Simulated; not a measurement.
## Geometry relaxation of Zr12H4CN12O (part 1 of 4)

The run: geometry relaxation of Zr12H4CN12O (slab, 30 atoms in the cell). Method and program: DFT PBE+D3(BJ), scalar-relativistic, plane waves, PAW, no spin polarisation.

The structure derives from an entry of the Crystallography Open Database. The input holds or restrains some coordinates. Forces given for the steps count only the free coordinates. It belongs to a series of runs on one base structure; here: 1 MeOH a cell, donor, over a hollow Zr-Zr-Zr site.

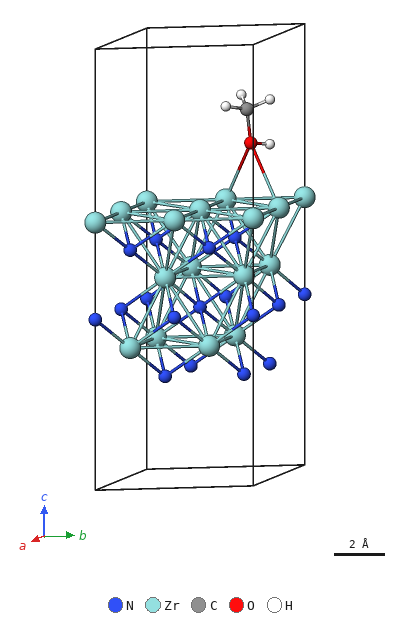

Figure 1. The starting structure (ball-and-stick view of the cell of the calculation, with the vacuum cut short, seen slightly off an axis). An atom can appear more than once, as a periodic image.

## Key numbers

| quantity | value |
| --- | --- |
| outcome | converged under the restraints of the input |
| electrons treated | 218 |
| free energy | −55729.3304 eV |
| work function, top face | 3.18 eV |
| work function, bottom face | 8.21 eV |
| Fermi energy | 1.738 eV |
| gap on the k-point mesh | none (metallic) |
| final volume | 955.92 Å³ |
| work function (upper face) | 3.18 eV |
| largest force (length of the vector) at the end, held atoms and coordinates included | 6.181 eV/Å |
| hardware | 4 threads of Arm Neoverse V2, 24 GiB of memory available, shared host |
| wall time | 20 min (CPU time 78 min) |
| peak memory | 3.1 GiB |

## Input
```yaml
crystal:
  lattice:
    - [6.4475937667, 0.0, 0.0]
    - [-3.2237968834, 5.5837799953, 0.0]
    - [0.0, 0.0, 26.5518478322]
  atoms:
    - { symbol: "N", position: [0.1666666667, 0.3333333333, 0.3012972977] }
    - { symbol: "N", position: [0.1666666667, 0.8333333333, 0.3012972977] }
    - { symbol: "N", position: [0.6666666667, 0.3333333333, 0.3012972977] }
    - { symbol: "N", position: [0.6666666667, 0.8333333333, 0.3012972977] }
    - { symbol: Zr, position: [0.3333333333, 0.1666666667, 0.3508648296] }
    - { symbol: Zr, position: [0.3333333333, 0.6666666667, 0.3508648296] }
    - { symbol: Zr, position: [0.8333333333, 0.1666666667, 0.3508648296] }
    - { symbol: Zr, position: [0.8333333333, 0.6666666667, 0.3508648296] }
    - { symbol: "N", position: [0.5, 0.5, 0.4004323616] }
    - { symbol: "N", position: [0.5, 0.0, 0.4004323616] }
    - { symbol: "N", position: [0.0, 0.5, 0.4004323616] }
    - { symbol: "N", position: [0.0, 0.0, 0.4004323616] }
    - { symbol: Zr, position: [0.6666666667, 0.3333333333, 0.4517862667] }
    - { symbol: Zr, position: [0.6666666667, 0.8333333333, 0.4517862667] }
    - { symbol: Zr, position: [0.1666666667, 0.3333333333, 0.4517862667] }
    - { symbol: Zr, position: [0.1666666667, 0.8333333333, 0.4517862667] }
    - { symbol: "N", position: [0.8333333333, 0.6666666667, 0.5001118796] }
    - { symbol: "N", position: [0.8333333333, 0.1666666667, 0.5001118796] }
    - { symbol: "N", position: [0.3333333333, 0.6666666667, 0.5001118796] }
    - { symbol: "N", position: [0.3333333333, 0.1666666667, 0.5001118796] }
    - { symbol: Zr, position: [0.0, 0.5, 0.5484690047] }
    - { symbol: Zr, position: [0.0, 0.0, 0.5484690047] }
    - { symbol: Zr, position: [0.5, 0.5, 0.5484690047] }
    - { symbol: Zr, position: [0.5, 0.0, 0.5484690047] }
    - { symbol: C, position: [0.2657097218, 0.7207074821, 0.6930427467] }
    - { symbol: O, position: [0.2490054341, 0.7396974185, 0.6409107818] }
    - { symbol: H, position: [0.3718009565, 0.9016475255, 0.7100886414] }
    - { symbol: H, position: [0.3569007438, 0.616971027, 0.7009781643] }
    - { symbol: H, position: [0.0839255412, 0.6258440102, 0.7100886414] }
    - { symbol: H, position: [0.1666666667, 0.8333333333, 0.635845221] }
basis:
  ecutwfc: 420
kpoints:
  mp_grid: { grid: [4, 4, 1] }
hamiltonian:
  xc: pbe
  dispersion: d3bj
scf:
  occupations: { method: gaussian, width: 0.1 }
output:
  forces: true
  eigenvalues: true
relax:
  adjacent_minimum: "off"
  f_tol: 0.04
  max_steps: 100
  constraints: [{ sites: [0, 1, 2, 3, 4, 5, 6, 7, 8, 9, 10, 11] }]
efield:
  axis: 3
  dipole_correction: true
  ramp_width: 0.04
```

Launch command:
```bash
dft run input.yaml --threads 4 --pin off --max-ram 10240MiB --backend cpu --events-out ev --progress --plain --runs-dir out
```

## Output
```
Engine: dft, aarch64-unknown-linux-gnu
Pseudopotentials: kind: paw
Pseudopotential: N, paw, valence charge 5, recommended cutoff 420 eV (normal), N.paw
Pseudopotential: Zr, paw, valence charge 12, recommended cutoff 420 eV (normal), Zr.paw
Pseudopotential: C, paw, valence charge 4, recommended cutoff 420 eV (normal), C.paw
Pseudopotential: O, paw, valence charge 6, recommended cutoff 420 eV (normal), O.paw
Pseudopotential: H, paw, valence charge 1, recommended cutoff 420 eV (normal), H.paw
Functional definition: PBE
  parameter kappa = 0.804
  parameter beta = 0.06672455060314922
  exchange = pbe_x(kappa = kappa, mu = beta*pi^2/3)
  correlation = pbe_c(beta = beta)
Crystal: 30 atoms, lattice volume = 955.918 Å³
Basis set: ecut = 420 eV, 18713 PW (Γ), exchange–correlation on 90×90×360 points (8 copies of the dense FFT grid, shifted against one another)
Bands: 139, of which v1, the nominal top of the filled ones, is band 109 counted from 1 (108 counted from 0)
Symmetry: 1 space group operations
Space group: P1 (ITA 1), of the structure as read, at distance tolerance 9.9e-5 Å
k-points: 10 of 16 (time reversal used)
Non-local potential: N, projectors of the file, l = 0: 2, l = 1: 2, l = 2: 1
Non-local potential: Zr, projectors of the file, l = 0: 3, l = 1: 2, l = 2: 2, l = 3: 2
Non-local potential: C, projectors of the file, l = 0: 2, l = 1: 2, l = 2: 1
Non-local potential: O, projectors of the file, l = 0: 2, l = 1: 2, l = 2: 1
Non-local potential: H, projectors of the file, l = 0: 2, l = 1: 1
PAW form: soft (Blöchl's): semilocal exchange-correlation on the pseudo side does not see the compensation charge
PAW one-centre angular grid: N, 110 points (default); XC on 64 Gauss nodes
PAW one-centre angular grid: Zr, 590 points (default); XC on 64 Gauss nodes
PAW one-centre angular grid: C, 110 points (default); XC on 64 Gauss nodes
PAW one-centre angular grid: O, 110 points (default); XC on 64 Gauss nodes
PAW one-centre angular grid: H, 110 points (default); XC on 64 Gauss nodes
Initial density: superposition of atomic densities (neutral atoms: chi_scale 0, normalization atom), corrected by the library's trained network
Initial wavefunctions: pseudopotential atomic-orbital guess
Functional: x = pbe(κ = 0.804, μ = 0.2195149727645171), c = pbe(β = 0.06672455060314922)
SCF iter   1: F=—  HF=-55726.636692 eV  |F-HF|=—  |Δ(HF+E_count)|=         —  Δρ=1.33e-2  dr2=2.35e1  ethr=1.77e-3  p=0.744 e·Å  D=1.41e-1 V/Å  ΔV_dip=-3.74 eV  dr2_dipole=9.70e0  V_vac-E_F(+/−)=4.18/7.92 eV  ⟨swp⟩=8.7  Hψ=7154  notcnv=0  defer=33
efield: sawtooth ramp at fractional position 0.9857 (placed from the atoms, in the widest stretch of the axis that holds none; the zero of the levels goes with the place), width 0.0400; the density the first Hamiltonian is built on has a dipole p = 0.744 e·Å; the dipole correction subtracts the counter field D = 1.41e-1 V/Å, which shifts the + side's vacuum level by -3.74 eV against the − side's; the planar-averaged density in the ramp window peaks in size at 4.0e-5 e/Å³
preconditioner: auto → LDOS  [insulator: Δε(μ)=0.121 eV  Ē_g=8.205 eV  σ=0.100 eV  W_gap=0.58  n_scr=150 (ndim 8)  ℏωp=13.2 eV  f_vac=0.576  D(μ)=7.75/eV (n_scr^D=28)  ε∞_Penn≈3.6  β→1.0]
SCF iter   2: F=—  HF=-55733.790072 eV  |F-HF|=—  |Δ(HF+E_count)|=    7.15e0  Δρ=6.51e-2  dr2=6.45e2  ethr=1.77e-3  p=1.415 e·Å  D=2.68e-1 V/Å  ΔV_dip=-7.11 eV  dr2_dipole=2.47e2  V_vac-E_F(+/−)=1.68/8.79 eV  ⟨swp⟩=2.8  Hψ=2211  notcnv=0  defer=220  recentre
SCF iter   3: F=—  HF=-55726.278486 eV  |F-HF|=—  |Δ(HF+E_count)|=    7.51e0  Δρ=1.05e-2  dr2=1.64e1  ethr=1.77e-3  p=0.844 e·Å  D=1.60e-1 V/Å  ΔV_dip=-4.24 eV  dr2_dipole=6.72e0  V_vac-E_F(+/−)=3.82/8.06 eV  ⟨swp⟩=2.0  Hψ=2181  notcnv=0  defer=41
SCF iter   4: F=—  HF=-55725.917867 eV  |F-HF|=—  |Δ(HF+E_count)|=   3.61e-1  Δρ=4.69e-3  dr2=2.15e0  ethr=1.77e-3  p=0.966 e·Å  D=1.83e-1 V/Å  ΔV_dip=-4.86 eV  dr2_dipole=7.93e-1  V_vac-E_F(+/−)=3.36/8.22 eV  ⟨swp⟩=1.0  Hψ=1600  notcnv=0  defer=101
SCF iter   5: F=—  HF=-55725.945483 eV  |F-HF|=—  |Δ(HF+E_count)|=   2.76e-2  Δρ=7.53e-3  dr2=1.06e1  ethr=9.86e-4  p=1.072 e·Å  D=2.03e-1 V/Å  ΔV_dip=-5.39 eV  dr2_dipole=4.23e0  V_vac-E_F(+/−)=2.89/8.28 eV  ⟨swp⟩=2.0  Hψ=1244  notcnv=0  defer=141  recentre
SCF iter   6: F=—  HF=-55725.880931 eV  |F-HF|=—  |Δ(HF+E_count)|=   6.46e-2  Δρ=2.45e-3  dr2=1.06e0  ethr=9.86e-4  p=1.053 e·Å  D=1.99e-1 V/Å  ΔV_dip=-5.29 eV  dr2_dipole=4.15e-1  V_vac-E_F(+/−)=2.96/8.25 eV  ⟨swp⟩=1.0  Hψ=1600  notcnv=0  defer=192
SCF iter   7: F=—  HF=-55725.872175 eV  |F-HF|=—  |Δ(HF+E_count)|=   8.76e-3  Δρ=7.43e-4  dr2=9.98e-2  ethr=4.85e-4  p=1.043 e·Å  D=1.97e-1 V/Å  ΔV_dip=-5.24 eV  dr2_dipole=3.88e-2  V_vac-E_F(+/−)=2.99/8.24 eV  ⟨swp⟩=1.0  Hψ=1167  notcnv=0  defer=192
SCF iter   8: F=—  HF=-55725.871663 eV  |F-HF|=—  |Δ(HF+E_count)|=   5.12e-4  Δρ=4.62e-4  dr2=3.81e-2  ethr=4.58e-5  p=1.041 e·Å  D=1.97e-1 V/Å  ΔV_dip=-5.23 eV  dr2_dipole=1.51e-2  V_vac-E_F(+/−)=3.00/8.23 eV  ⟨swp⟩=1.3  Hψ=1229  notcnv=0  defer=192
SCF iter   9: F=—  HF=-55725.870961 eV  |F-HF|=—  |Δ(HF+E_count)|=   7.02e-4  Δρ=3.96e-4  dr2=2.77e-2  ethr=1.75e-5  p=1.041 e·Å  D=1.97e-1 V/Å  ΔV_dip=-5.23 eV  dr2_dipole=1.11e-2  V_vac-E_F(+/−)=3.00/8.23 eV  ⟨swp⟩=1.2  Hψ=1238  notcnv=0  defer=192
SCF iter  10: F=—  HF=-55725.870736 eV  |F-HF|=—  |Δ(HF+E_count)|=   2.25e-4  Δρ=1.34e-4  dr2=2.95e-3  ethr=1.27e-5  p=1.040 e·Å  D=1.97e-1 V/Å  ΔV_dip=-5.23 eV  dr2_dipole=1.14e-3  V_vac-E_F(+/−)=3.00/8.22 eV  ⟨swp⟩=1.0  Hψ=1167  notcnv=0  defer=192
SCF iter  11: F=—  HF=-55725.870704 eV  |F-HF|=—  |Δ(HF+E_count)|=   3.17e-5  Δρ=1.99e-5  dr2=5.37e-5  ethr=1.36e-6  p=1.039 e·Å  D=1.97e-1 V/Å  ΔV_dip=-5.22 eV  dr2_dipole=2.20e-5  V_vac-E_F(+/−)=3.00/8.22 eV  ⟨swp⟩=1.9  Hψ=1346  notcnv=0  defer=192
SCF iter  12: F=-55725.870694 eV  HF=-55725.870704 eV  |F-HF|=9.85e-6  |Δ(HF+E_count)|=   6.98e-8  Δρ=7.83e-6  dr2=7.74e-6  ethr=1.83e-8  p=1.039 e·Å  D=1.97e-1 V/Å  ΔV_dip=-5.22 eV  dr2_dipole=2.84e-6  V_vac-E_F(+/−)=3.00/8.22 eV  ⟨swp⟩=27.8  Hψ=7910  notcnv=0
SCF 1 converged in 12 iterations: F = -55725.870694 eV  dr2 = 7.74e-6
  greatest PAW one-centre occupation: 0.996 electrons in one spin orbital (limit 2), on the Zr atom at site 21 (counted from 0), in its partial waves of l = 0
relax step   1: F+E_penalty+E_count = -55725.87069431 eV  Δ(F+E_penalty+E_count) = +0.000e0 eV  max|allowed force component| = 1.546e0 eV/Å  Δτ_max = 0.0000 Å  (12 SCF iters, dr2 threshold 4.00e-5 eV, accepted)
Initial density: handed on by an earlier stage of this run
Initial wavefunctions: those handed on with the density
iter 1 solved again at ethr=4.53e-4 eV; its pass at ethr=3.10e-3 eV (dr2=9.87e-1 eV) is discarded
SCF iter   1: F=—  HF=-55726.229281 eV  |F-HF|=—  |Δ(HF+E_count)|=         —  Δρ=1.37e-2  dr2=1.00e0  ethr=4.53e-4  p=1.039 e·Å  D=1.97e-1 V/Å  ΔV_dip=-5.22 eV  dr2_dipole=1.39e-4  V_vac-E_F(+/−)=2.99/8.22 eV  ⟨swp⟩=1.7  Hψ=4901  notcnv=0  defer=218
efield: sawtooth ramp at fractional position 0.9857 (handed on by an earlier solve), width 0.0400; the density the first Hamiltonian is built on has a dipole p = 1.039 e·Å; the dipole correction subtracts the counter field D = 1.97e-1 V/Å, which shifts the + side's vacuum level by -5.22 eV against the − side's; the planar-averaged density in the ramp window peaks in size at 9.4e-7 e/Å³
preconditioner: auto → LDOS  [metal: Δε(μ)=0.030 eV  Ē_g=8.121 eV  σ=0.100 eV  W_gap=0.17  n_scr=150 (ndim 8)  ℏωp=13.2 eV  f_vac=0.576  D(μ)=21.77/eV (n_scr^D=136)  β→1.0]
SCF iter   2: F=—  HF=-55726.122571 eV  |F-HF|=—  |Δ(HF+E_count)|=   1.07e-1  Δρ=5.82e-3  dr2=3.52e-1  ethr=4.53e-4  p=1.137 e·Å  D=2.15e-1 V/Å  ΔV_dip=-5.71 eV  dr2_dipole=5.04e-3  V_vac-E_F(+/−)=2.50/8.21 eV  ⟨swp⟩=3.0  Hψ=2130  notcnv=0  defer=218
SCF iter   3: F=—  HF=-55726.039947 eV  |F-HF|=—  |Δ(HF+E_count)|=   8.26e-2  Δρ=1.56e-3  dr2=2.81e-2  ethr=1.61e-4  p=1.073 e·Å  D=2.03e-1 V/Å  ΔV_dip=-5.39 eV  dr2_dipole=1.20e-6  V_vac-E_F(+/−)=2.82/8.21 eV  ⟨swp⟩=3.0  Hψ=2402  notcnv=0  defer=222
SCF iter   4: F=—  HF=-55726.034263 eV  |F-HF|=—  |Δ(HF+E_count)|=   5.68e-3  Δρ=3.75e-4  dr2=2.75e-3  ethr=1.29e-5  p=1.076 e·Å  D=2.04e-1 V/Å  ΔV_dip=-5.41 eV  dr2_dipole=7.51e-7  V_vac-E_F(+/−)=2.80/8.21 eV  ⟨swp⟩=2.4  Hψ=1824  notcnv=0  defer=222
SCF iter   5: F=—  HF=-55726.034249 eV  |F-HF|=—  |Δ(HF+E_count)|=   1.34e-5  Δρ=1.75e-4  dr2=8.11e-4  ethr=1.26e-6  p=1.079 e·Å  D=2.04e-1 V/Å  ΔV_dip=-5.42 eV  dr2_dipole=1.09e-5  V_vac-E_F(+/−)=2.79/8.21 eV  ⟨swp⟩=2.9  Hψ=2039  notcnv=0  defer=223
SCF iter   6: F=—  HF=-55726.034294 eV  |F-HF|=—  |Δ(HF+E_count)|=   4.51e-5  Δρ=1.35e-4  dr2=2.58e-4  ethr=3.72e-7  p=1.081 e·Å  D=2.05e-1 V/Å  ΔV_dip=-5.43 eV  dr2_dipole=1.33e-5  V_vac-E_F(+/−)=2.78/8.21 eV  ⟨swp⟩=2.0  Hψ=1845  notcnv=0  defer=223
SCF iter   7: F=-55726.034258 eV  HF=-55726.034266 eV  |F-HF|=7.86e-6  |Δ(HF+E_count)|=   2.82e-5  Δρ=2.75e-5  dr2=1.46e-5  ethr=4.59e-8  p=1.081 e·Å  D=2.05e-1 V/Å  ΔV_dip=-5.43 eV  dr2_dipole=2.61e-6  V_vac-E_F(+/−)=2.78/8.21 eV  ⟨swp⟩=22.5  Hψ=8876  notcnv=0
SCF 2 converged in 7 iterations: F = -55726.034258 eV  dr2 = 1.46e-5
relax step   2: F+E_penalty+E_count = -55726.03425835 eV  Δ(F+E_penalty+E_count) = -1.636e-1 eV  max|allowed force component| = 1.008e0 eV/Å  Δτ_max = 0.1944 Å  (7 SCF iters, dr2 threshold 1.00e-4 eV, accepted)
[... from here on the SCF iterations and repeated set-up lines of each step are left out, up to the last step ...]
SCF 3 converged in 6 iterations: F = -55726.174336 eV  dr2 = 2.55e-5
relax step   3: F+E_penalty+E_count = -55726.17433623 eV  Δ(F+E_penalty+E_count) = -1.401e-1 eV  max|allowed force component| = 6.315e-1 eV/Å  Δτ_max = 0.1951 Å  (6 SCF iters, dr2 threshold 6.35e-5 eV, accepted)
SCF 4 converged in 5 iterations: F = -55726.271784 eV  dr2 = 4.27e-5
relax step   4: F+E_penalty+E_count = -55726.27178371 eV  Δ(F+E_penalty+E_count) = -9.745e-2 eV  max|allowed force component| = 3.018e-1 eV/Å  Δτ_max = 0.1950 Å  (5 SCF iters, dr2 threshold 1.00e-4 eV, accepted)
SCF 5 converged in 7 iterations: F = -55726.333844 eV  dr2 = 2.37e-6
relax step   5: F+E_penalty+E_count = -55726.33384373 eV  Δ(F+E_penalty+E_count) = -6.206e-2 eV  max|allowed force component| = 2.288e-1 eV/Å  Δτ_max = 0.1634 Å  (7 SCF iters, dr2 threshold 2.08e-5 eV, accepted)
SCF 6 converged in 7 iterations: F = -55726.385043 eV  dr2 = 6.09e-6
relax step   6: F+E_penalty+E_count = -55726.38504313 eV  Δ(F+E_penalty+E_count) = -5.120e-2 eV  max|allowed force component| = 1.044e-1 eV/Å  Δτ_max = 0.1942 Å  (7 SCF iters, dr2 threshold 1.20e-5 eV, accepted)
SCF 7 converged in 8 iterations: F = -55726.434183 eV  dr2 = 1.32e-6
relax step   7: F+E_penalty+E_count = -55726.43418302 eV  Δ(F+E_penalty+E_count) = -4.914e-2 eV  max|allowed force component| = 4.609e-1 eV/Å  Δτ_max = 0.1949 Å  (8 SCF iters, dr2 threshold 2.27e-6 eV, accepted)
SCF 8 converged in 7 iterations: F = -55726.577715 eV  dr2 = 2.08e-5
relax step   8: F+E_penalty+E_count = -55726.57771541 eV  Δ(F+E_penalty+E_count) = -1.435e-1 eV  max|allowed force component| = 1.135e0 eV/Å  Δτ_max = 0.1951 Å  (7 SCF iters, dr2 threshold 4.42e-5 eV, accepted)
SCF 9 converged in 7 iterations: F = -55727.190838 eV  dr2 = 8.33e-6
relax step   9: F+E_penalty+E_count = -55727.19083822 eV  Δ(F+E_penalty+E_count) = -6.131e-1 eV  max|allowed force component| = 2.455e0 eV/Å  Δτ_max = 0.1939 Å  (7 SCF iters, dr2 threshold 1.00e-4 eV, accepted)
SCF 10 converged in 6 iterations: F = -55728.249017 eV  dr2 = 3.66e-5
relax step  10: F+E_penalty+E_count = -55728.24901653 eV  Δ(F+E_penalty+E_count) = -1.058e0 eV  max|allowed force component| = 2.157e0 eV/Å  Δτ_max = 0.1949 Å  (6 SCF iters, dr2 threshold 1.00e-4 eV, accepted)
SCF 11 converged in 5 iterations: F = -55728.976175 eV  dr2 = 5.17e-5
relax step  11: F+E_penalty+E_count = -55728.97617464 eV  Δ(F+E_penalty+E_count) = -7.272e-1 eV  max|allowed force component| = 1.048e0 eV/Å  Δτ_max = 0.1909 Å  (5 SCF iters, dr2 threshold 1.00e-4 eV, accepted)
SCF 12 converged in 6 iterations: F = -55729.257305 eV  dr2 = 3.43e-5
relax step  12: F+E_penalty+E_count = -55729.25730546 eV  Δ(F+E_penalty+E_count) = -2.811e-1 eV  max|allowed force component| = 7.356e-1 eV/Å  Δτ_max = 0.1947 Å  (6 SCF iters, dr2 threshold 1.00e-4 eV, accepted)
SCF 13 converged in 5 iterations: F = -55729.279014 eV  dr2 = 1.03e-5
relax step  13: F+E_penalty+E_count = -55729.27901443 eV  Δ(F+E_penalty+E_count) = -2.171e-2 eV  max|allowed force component| = 6.667e-1 eV/Å  Δτ_max = 0.0386 Å  (5 SCF iters, dr2 threshold 1.00e-4 eV, accepted)
SCF 14 converged in 5 iterations: F = -55729.296648 eV  dr2 = 1.35e-5
relax step  14: F+E_penalty+E_count = -55729.29664790 eV  Δ(F+E_penalty+E_count) = -1.763e-2 eV  max|allowed force component| = 1.098e-1 eV/Å  Δτ_max = 0.0360 Å  (5 SCF iters, dr2 threshold 1.00e-4 eV, accepted)
SCF 15 converged in 8 iterations: F = -55729.298897 eV  dr2 = 2.44e-8
relax step  15: F+E_penalty+E_count = -55729.29889680 eV  Δ(F+E_penalty+E_count) = -2.249e-3 eV  max|allowed force component| = 1.971e-2 eV/Å  Δτ_max = 0.0536 Å  (8 SCF iters, accepted)
SCF 16 converged in 7 iterations: F = -55729.299784 eV  dr2 = 2.04e-8
relax step  16: F+E_penalty+E_count = -55729.29978450 eV  Δ(F+E_penalty+E_count) = -8.877e-4 eV  max|allowed force component| = 4.275e-2 eV/Å  Δτ_max = 0.0657 Å  (7 SCF iters, accepted)
SCF 17 converged in 7 iterations: F = -55729.297832 eV  dr2 = 5.50e-8
relax step  17: F+E_penalty+E_count = -55729.29783206 eV  Δ(F+E_penalty+E_count) = +1.952e-3 eV  max|allowed force component| = 3.204e-1 eV/Å  Δτ_max = 0.1368 Å  (7 SCF iters, rejected (line search))
SCF 18 converged in 8 iterations: F = -55729.301216 eV  dr2 = 2.04e-8
relax step  18: F+E_penalty+E_count = -55729.30121612 eV  Δ(F+E_penalty+E_count) = -1.432e-3 eV  max|allowed force component| = 3.262e-2 eV/Å  Δτ_max = 0.0684 Å  (8 SCF iters, accepted)
SCF 19 converged in 7 iterations: F = -55729.303355 eV  dr2 = 3.26e-8
relax step  19: F+E_penalty+E_count = -55729.30335513 eV  Δ(F+E_penalty+E_count) = -2.139e-3 eV  max|allowed force component| = 1.327e-1 eV/Å  Δτ_max = 0.0972 Å  (7 SCF iters, accepted)
SCF 20 converged in 6 iterations: F = -55729.302529 eV  dr2 = 6.96e-7
relax step  20: F+E_penalty+E_count = -55729.30252892 eV  Δ(F+E_penalty+E_count) = +8.262e-4 eV  max|allowed force component| = 3.568e-1 eV/Å  Δτ_max = 0.1187 Å  (6 SCF iters, dr2 threshold 1.02e-5 eV, rejected (line search))
SCF 21 converged in 7 iterations: F = -55729.306698 eV  dr2 = 3.32e-8
relax step  21: F+E_penalty+E_count = -55729.30669824 eV  Δ(F+E_penalty+E_count) = -3.343e-3 eV  max|allowed force component| = 6.178e-2 eV/Å  Δτ_max = 0.0593 Å  (7 SCF iters, accepted)
SCF 22 converged in 7 iterations: F = -55729.309841 eV  dr2 = 3.11e-8
relax step  22: F+E_penalty+E_count = -55729.30984103 eV  Δ(F+E_penalty+E_count) = -3.143e-3 eV  max|allowed force component| = 7.048e-2 eV/Å  Δτ_max = 0.0738 Å  (7 SCF iters, accepted)
SCF 23 converged in 7 iterations: F = -55729.313193 eV  dr2 = 2.60e-8
relax step  23: F+E_penalty+E_count = -55729.31319265 eV  Δ(F+E_penalty+E_count) = -3.352e-3 eV  max|allowed force component| = 1.815e-1 eV/Å  Δτ_max = 0.1097 Å  (7 SCF iters, accepted)
SCF 24 converged in 5 iterations: F = -55729.314117 eV  dr2 = 8.22e-6
```
